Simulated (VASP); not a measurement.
System: MgO2, space group R-3m, 3 atoms in the primitive cell.

Space group R-3m:H (No. 166). a = 3.210 Å, b = 3.210 Å, c = 10.482 Å, α = 90.00°, β = 90.00°, γ = 120.00°
```json
{"atom": "Mg", "site": "3a", "symmetry": "-3m", "x": "0.0000", "y": "0.0000", "z": "0.0000"}
{"atom": "O", "site": "6c", "symmetry": "3m", "x": "0.6667", "y": "0.3333", "z": "0.9045"}
```

Method: LDA, VASP PAW LDA potentials, release 64 (Mg, O), no spin polarisation, no spin-orbit coupling, 10×10×10 k mesh, 520 eV cutoff (VASP).

What does the calculation give for the electronic structure? The path is Γ–L–B1|B–Z–Γ–X|Q–F–P1–Z|L–P.

The material is gapped. The gap along this path is 2.16 eV and direct: both edges lie at Z. Two bands meet at the valence-band top at Z: it is doubly degenerate (spin aside). The top valence band spans 1.4 eV and the lowest conduction band 2.5 eV. The direct gaps are 2.16 eV at Z, 3.80 eV at P1 and 5.14 eV at L.

LDA, GGA and most meta-GGA functionals understate gaps. The cell is at −11 GPa in this functional. The cell comes from a database of computed structures, and whether it is the stable form of this composition wasn't checked. In reduced coordinates of the cell that was run, L is (0.5, 0, 0), B1 is (0.5, 0.214, −0.214), B is (0.786, 0.5, 0.214), Z is (0.5, 0.5, 0.5), X is (0.357, 0, −0.357), Q is (0.643, 0.357, 0), F is (0.5, 0.5, 0), P1 is (0.643, 0.643, 0.214) and P is (0.786, 0.357, 0.357).

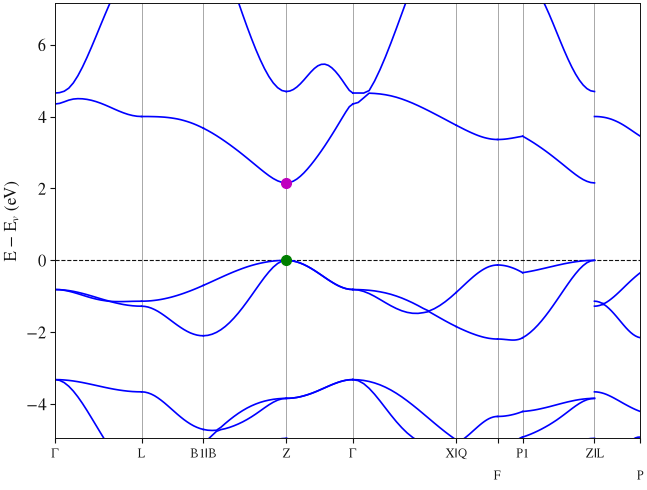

Band structure. Energies are counted from the top of the valence band.

Cost: the LDA band structure behind this (3 atoms in its input) took 53 s of wall time on one MPI rank of Intel Xeon 6975P-C (Granite Rapids). The command was `mpirun -np 1 vasp_std > vasp.out`. The host was shared, so the time is rough.
